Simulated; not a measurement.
## Single-point calculation of CoSi (part 2 of 2)

Continued. System: CoSi (slab, 24 atoms in the cell). Method: DFT PBEsol, scalar-relativistic, plane waves, PAW, no spin polarisation; cutoff 420 eV, 8×8×1 k-mesh, Gaussian smearing of 0.1 eV. The structure derives from an entry of the Crystallography Open Database. It belongs to a series of runs on one base structure; here: (1 0 0) slab cut from the bulk.

Geometry of the input (Å; fractional positions):
```
4.3858  0.0000  0.0000
0.0000  4.3858  0.0000
0.0000  0.0000  26.8799
Co 0.8544  0.8544  0.2790
Si 0.6567  0.3433  0.2808
Si 0.3433  0.8433  0.3113
Co 0.1456  0.3544  0.3131
Co 0.6456  0.1456  0.3606
Si 0.8433  0.6567  0.3624
Si 0.1567  0.1567  0.3929
Co 0.3544  0.6456  0.3947
Co 0.8544  0.8544  0.4422
Si 0.6567  0.3433  0.4440
Si 0.3433  0.8433  0.4744
Co 0.1456  0.3544  0.4762
Co 0.6456  0.1456  0.5238
Si 0.8433  0.6567  0.5256
Si 0.1567  0.1567  0.5560
Co 0.3544  0.6456  0.5578
Co 0.8544  0.8544  0.6053
Si 0.6567  0.3433  0.6071
Si 0.3433  0.8433  0.6376
Co 0.1456  0.3544  0.6394
Co 0.6456  0.1456  0.6869
Si 0.8433  0.6567  0.6887
Si 0.1567  0.1567  0.7192
Co 0.3544  0.6456  0.7210
```

**Output, continued**
```
--- Stress (GPa, compression-positive) ---
       -2.966570       0.000000      -0.000001
        0.000000      -3.064696      -0.213192
       -0.000001      -0.213191      -0.978359
  P = ⅓ Tr σ = -2.3365 GPa (-23.365 kbar)
--- Band table (eV; the first three rows and the last of 34) ---
  k-point 0: bands = ["-88.5457", "-88.5455", "-88.5304", "-88.5232", "-88.4948", "-88.4943", "-88.4823", "-88.4823", "-88.3789", "-88.3789", "-87.9927", "-87.9927", "-52.0846", "-52.0833", "-52.0685", "-52.0583", "-52.0274", "-52.0213", "-52.0165", "-52.0130", "-51.9945", "-51.9869", "-51.9848", "-51.9812", "-51.9771", "-51.9591", "-51.9461", "-51.9438", "-51.9397", "-51.9336", "-51.9228", "-51.9226", "-51.9176", "-51.9155", "-51.9152", "-51.9092", "-51.8787", "-51.8786", "-51.8245", "-51.8245", "-51.7455", "-51.7455", "-51.5186", "-51.5186", "-51.4940", "-51.4940", "-51.3516", "-51.3516", "-7.6999", "-7.0744", "-6.1274", "-4.9502", "-3.6692", "-2.5255", "-2.1430", "-1.7339", "-1.6855", "-1.1892", "-0.9397", "-0.5990", "-0.0827", "0.1566", "0.4148", "0.5376", "0.6647", "0.8866", "1.0896", "1.1222", "1.4238", "1.5057", "1.8205", "1.9721", "2.1748", "2.3415", "2.4257", "2.5015", "2.7668", "2.8205", "2.8731", "2.9007", "2.9777", "3.0256", "3.0339", "3.1106", "3.1752", "3.1773", "3.1919", "3.2375", "3.2627", "3.3158", "3.3640", "3.4024", "3.4932", "3.5061", "3.5980", "3.7463", "3.7907", "3.9084", "4.0239", "4.0637", "4.2629", "4.2953", "4.3052", "4.3779", "4.6267", "4.8539", "4.9672", "4.9958", "5.0125", "5.1115", "5.1452", "5.1688", "5.1822", "5.2382", "5.2814", "5.3212", "5.3306", "5.3323", "5.3926", "5.4857", "5.6023", "5.7119", "5.8015", "5.8510", "5.9883", "6.0559", "6.4042", "6.5710", "6.6043", "6.9826", "7.3707", "7.5269", "7.7810", "7.8051", "7.9326", "7.9775", "8.1036", "8.3519", "8.4950", "8.6679", "9.0670", "9.3216", "9.3779", "9.5917", "9.8331", "9.9213", "9.9473", "10.2061", "10.2312", "10.3045", "10.3568", "10.4515"]
  k-point 1: bands = ["-88.5456", "-88.5455", "-88.5303", "-88.5231", "-88.4949", "-88.4943", "-88.4823", "-88.4823", "-88.3789", "-88.3788", "-87.9927", "-87.9927", "-52.0845", "-52.0832", "-52.0686", "-52.0569", "-52.0280", "-52.0219", "-52.0163", "-52.0133", "-51.9944", "-51.9875", "-51.9847", "-51.9823", "-51.9782", "-51.9584", "-51.9460", "-51.9434", "-51.9399", "-51.9333", "-51.9229", "-51.9225", "-51.9175", "-51.9153", "-51.9148", "-51.9088", "-51.8787", "-51.8787", "-51.8245", "-51.8245", "-51.7457", "-51.7456", "-51.5185", "-51.5185", "-51.4940", "-51.4940", "-51.3516", "-51.3516", "-7.5812", "-6.9583", "-6.0171", "-4.8542", "-3.6415", "-2.6787", "-2.4745", "-2.1774", "-1.5566", "-1.3462", "-0.8607", "-0.7476", "-0.0796", "0.1046", "0.3611", "0.4925", "0.7092", "0.9644", "1.0677", "1.2762", "1.4329", "1.4724", "1.7277", "1.9067", "2.2955", "2.3453", "2.4166", "2.5258", "2.7104", "2.7393", "2.8127", "2.9093", "3.0024", "3.0465", "3.0747", "3.1295", "3.1386", "3.1615", "3.1861", "3.2497", "3.3143", "3.3669", "3.4115", "3.4607", "3.5305", "3.6157", "3.6487", "3.7518", "3.8422", "3.9352", "4.0779", "4.1168", "4.2206", "4.2565", "4.3099", "4.4091", "4.6585", "4.8559", "4.8999", "4.9601", "4.9911", "5.0536", "5.0700", "5.1175", "5.1475", "5.2173", "5.2474", "5.3063", "5.3421", "5.3729", "5.3897", "5.4493", "5.5945", "5.7049", "5.7409", "5.8623", "5.9273", "6.2802", "6.4059", "6.5549", "6.6231", "7.0328", "7.3751", "7.5642", "7.7640", "7.8736", "7.9519", "7.9985", "8.1683", "8.4500", "8.5331", "8.6774", "8.8169", "9.1737", "9.2489", "9.3752", "9.5260", "9.7808", "9.9273", "10.0108", "10.0671", "10.2400", "10.2605", "10.3853"]
  k-point 2: bands = ["-88.5455", "-88.5454", "-88.5301", "-88.5231", "-88.4949", "-88.4945", "-88.4823", "-88.4823", "-88.3788", "-88.3788", "-87.9927", "-87.9927", "-52.0843", "-52.0831", "-52.0684", "-52.0538", "-52.0292", "-52.0238", "-52.0158", "-52.0138", "-51.9941", "-51.9895", "-51.9855", "-51.9838", "-51.9808", "-51.9572", "-51.9457", "-51.9427", "-51.9398", "-51.9329", "-51.9231", "-51.9219", "-51.9176", "-51.9148", "-51.9138", "-51.9079", "-51.8787", "-51.8787", "-51.8244", "-51.8244", "-51.7459", "-51.7459", "-51.5184", "-51.5184", "-51.4941", "-51.4941", "-51.3515", "-51.3515", "-7.2286", "-6.6147", "-5.6939", "-4.6032", "-4.0227", "-3.1385", "-3.0003", "-2.3828", "-2.1583", "-1.4595", "-0.9763", "-0.7662", "-0.0206", "0.1315", "0.2518", "0.5686", "0.6451", "0.9177", "1.1480", "1.3805", "1.4843", "1.5573", "1.7941", "1.9664", "2.1746", "2.1963", "2.3707", "2.4942", "2.5422", "2.6353", "2.6626", "2.7802", "2.9562", "3.0447", "3.1084", "3.2075", "3.2398", "3.2915", "3.3250", "3.3334", "3.3723", "3.4303", "3.5308", "3.5802", "3.5947", "3.7164", "3.7456", "3.7903", "3.8794", "3.9626", "4.0663", "4.1468", "4.1936", "4.2696", "4.3770", "4.4900", "4.6881", "4.7293", "4.7756", "4.8157", "4.8655", "4.9440", "5.0001", "5.0223", "5.0572", "5.1801", "5.1984", "5.2620", "5.3068", "5.3351", "5.4288", "5.4574", "5.6037", "5.6435", "5.7900", "5.8235", "5.8489", "6.3022", "6.3685", "6.6430", "6.7692", "7.0428", "7.3016", "7.5587", "7.7514", "7.9425", "8.0165", "8.0922", "8.3447", "8.4024", "8.5562", "8.6144", "8.7343", "8.8368", "9.1530", "9.2982", "9.4256", "9.6638", "9.8342", "9.9107", "9.9445", "10.2066", "10.2450", "10.5367"]
  k-point 33: bands = ["-88.5450", "-88.5450", "-88.5265", "-88.5265", "-88.4951", "-88.4951", "-88.4823", "-88.4823", "-88.3789", "-88.3789", "-87.9927", "-87.9927", "-52.0818", "-52.0818", "-52.0603", "-52.0603", "-52.0305", "-52.0305", "-52.0190", "-52.0190", "-51.9897", "-51.9897", "-51.9843", "-51.9843", "-51.9675", "-51.9675", "-51.9465", "-51.9465", "-51.9332", "-51.9332", "-51.9289", "-51.9289", "-51.9178", "-51.9178", "-51.9083", "-51.9083", "-51.8756", "-51.8756", "-51.8231", "-51.8231", "-51.7457", "-51.7456", "-51.5183", "-51.5183", "-51.4943", "-51.4943", "-51.3514", "-51.3514", "-4.6331", "-4.6331", "-4.1406", "-4.1406", "-3.6226", "-3.6226", "-3.5345", "-3.5345", "-3.1568", "-3.1568", "-2.3289", "-2.3289", "-0.9226", "-0.9226", "-0.5501", "-0.5501", "-0.0141", "-0.0141", "0.6574", "0.6574", "1.2179", "1.2179", "1.5068", "1.5068", "2.1410", "2.1410", "2.5057", "2.5057", "2.7098", "2.7098", "2.7687", "2.7687", "3.0494", "3.0494", "3.1166", "3.1166", "3.2494", "3.2494", "3.3302", "3.3302", "3.4864", "3.4864", "3.7178", "3.7178", "3.9562", "3.9562", "4.1404", "4.1405", "4.3047", "4.3047", "4.3594", "4.3594", "4.4796", "4.4796", "4.5221", "4.5221", "4.5849", "4.5849", "4.7002", "4.7002", "4.7183", "4.7183", "4.7888", "4.7888", "4.8250", "4.8250", "4.9673", "4.9673", "5.1710", "5.1710", "5.2350", "5.2350", "5.4025", "5.4025", "5.8332", "5.8332", "5.8694", "5.8694", "6.1743", "6.1743", "6.2854", "6.2854", "6.5268", "6.5268", "7.0736", "7.0736", "7.7266", "7.7266", "8.8660", "8.8660", "9.5894", "9.5894", "10.1888", "10.1888", "10.9505", "10.9505", "11.4762", "11.4762", "11.6471", "11.6471", "11.8732", "11.8732", "12.0822", "12.0822"]
```

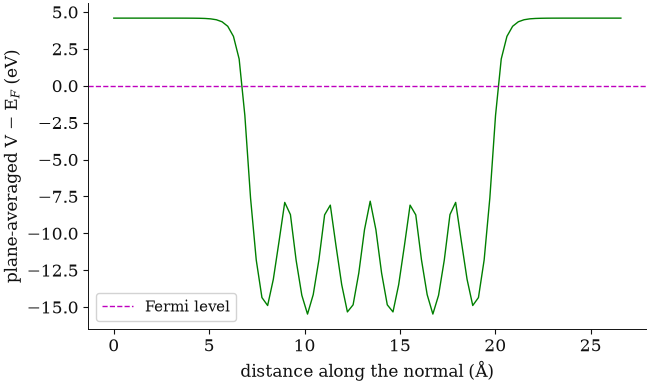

Figure 1. Plane average of the electrostatic potential energy of an electron across the cell, from the Fermi level. The vacuum level lies 4.59 eV above the Fermi level.

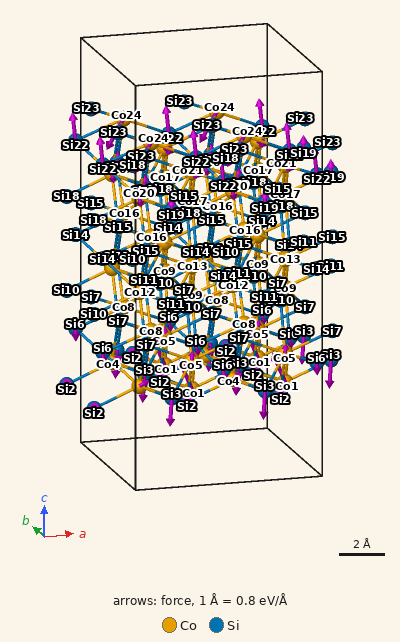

Figure 2. Forces on the atoms as pink arrows (ball-and-stick view of the 2 × 2 repeat of the cell, with the vacuum cut short, seen slightly off an axis; bonded neighbours outside the cell are drawn too; atoms are numbered from 1 in the order of the input); the smallest are left out. The largest act on Co1, Co24 (1.36 eV/Å); Si3, Si22 (1.06 eV/Å); Si2, Si23 (0.53 eV/Å); Si6, Si19 (0.49 eV/Å), among others. The geometry is not a stationary point of this energy.

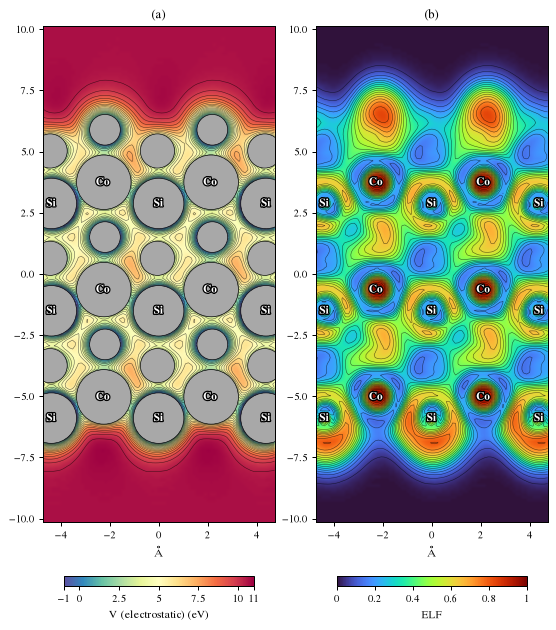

Figure 3. (a) electrostatic potential energy of an electron; (b) electron localisation function on the (010) plane of the calculation cell, a cut from vacuum to vacuum. Grey discs, where drawn, cover atomic cores. The section cuts through Si and Co sites. Co–Si (2.31 Å): the ELF is about 0.45 at the midpoint. Co–Si (2.40 Å): the ELF is about 0.50 at the midpoint. The strong features right at Co lie inside the PAW spheres (semicore, d or f shells) and say nothing about bonding. In a PAW calculation such maps are meaningful between the atoms, not at the nuclei.

Time and hardware: the PBEsol single point behind this (24 atoms in its input) needed 2.3 min on 4 threads of AMD EPYC 7R43 (Zen 3), with a peak memory of 3 GiB. The command was `dft run input.yaml --threads 4 --pin off --max-ram 10240MiB --backend cpu --events-out ev --progress --plain --runs-dir out`. The host was shared, and the program was a development build.
